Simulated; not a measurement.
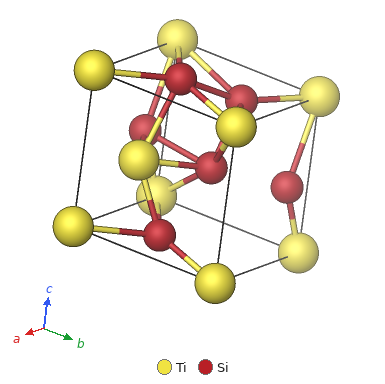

Structure drawing (ball-and-stick), viewed from a general direction. The lines enclose the unit cell; boundary atoms appear with their images.

TiSi₂, a = 4.73 Å, b = 4.73 Å, c = 4.87 Å, α = 104.24°, β = 104.24°, γ = 119.60°.

Level of theory and settings: unnamed code, DFT PBEsol, scalar-relativistic, plane waves, PAW, wavefunction cutoff 420 eV, k-points about 0.17 Å⁻¹ apart, Gaussian smearing of 0.15 eV, no spin polarisation.

> What does the calculation say: metal or gapped?

No gap: in this calculation bands cross the Fermi level.

> What pressure does the calculation give for this cell?

The computed pressure is 12.3 GPa (compressed: it would expand). The stress isn't hydrostatic: its largest component is 16.4 GPa in size.

The initial geometry was a structure as deposited in the Crystallography Open Database. The cell was then strained or its atoms displaced on purpose. It was run through an electronic-structure code as a DFT input.

At this level of theory the run's own cell isn't at rest (compressed, at 12 GPa and forces up to 6.1 eV/Å), so its distances can differ from those at equilibrium, the more so the softer the solid.

Timing: the PBEsol single point behind this (6 atoms in its input) took 23 s of wall time on 2 threads of Intel Xeon 6975P-C (Granite Rapids), with a peak memory of 1.1 GiB. The command was `dft run input.yaml --threads 2 --pin off --max-ram 5120MiB --backend cpu --events-out ev --progress --plain --runs-dir out`. The host was shared, so the time is rough. The program was a development build.
